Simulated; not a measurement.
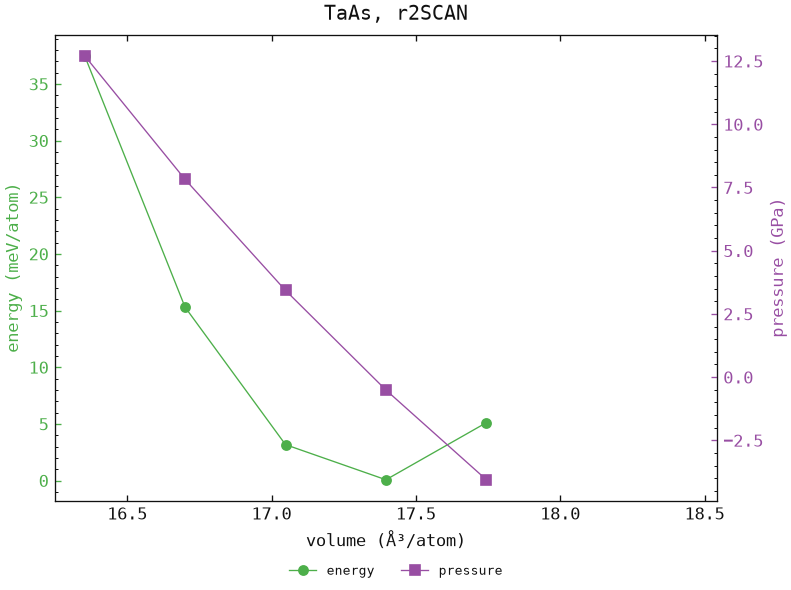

The figure shows the energy and pressure against volume for TaAs, space group I4_1md (No. 109).

Starting cell:
```yaml
crystal:
  lattice:
    - [-1.72181, 1.72181, 5.86794]
    - [1.72181, -1.72181, 5.86794]
    - [1.72181, 1.72181, -5.86794]
  atoms:
    - { symbol: Ta, position: [0.49997, 0.49997, 0.00000] }
    - { symbol: Ta, position: [0.24997, 0.74997, 0.50000] }
    - { symbol: As, position: [0.08263, 0.08263, 0.00000] }
    - { symbol: As, position: [0.83263, 0.33263, 0.50000] }
```

Computed with an electronic-structure code: plane-wave DFT, no spin polarisation; energies at scaled volumes of the given cell, shape and fractions fixed, counted from the fit's minimum, third-order Birch-Murnaghan fit. Level: r2SCAN.

- k mesh: 11×11×11
- occupations: Fermi–Dirac
- smearing width: 0.05 eV
- potentials: built-in PAW
- wave cutoff: 500 eV
- density cutoff: 2000 eV

The points at volume 18.09 Å³/atom and 18.44 Å³/atom are left out of the plot. What values does the calculation give there?

```
volume (Å³/atom)  energy (meV/atom)  pressure (GPa)
           18.09              17.44           -7.24
           18.44              36.33          -10.10
```

Note: the atomic fractions, and in a volume scan the shape, are frozen while scaling, which makes layered, chain and framework solids too stiff.

Run time: the r2SCAN equation of state behind this (4 atoms in its input) took 4.7 min of wall time on 2 threads of Arm Neoverse V1. The host was shared with other jobs. The program was a development build.
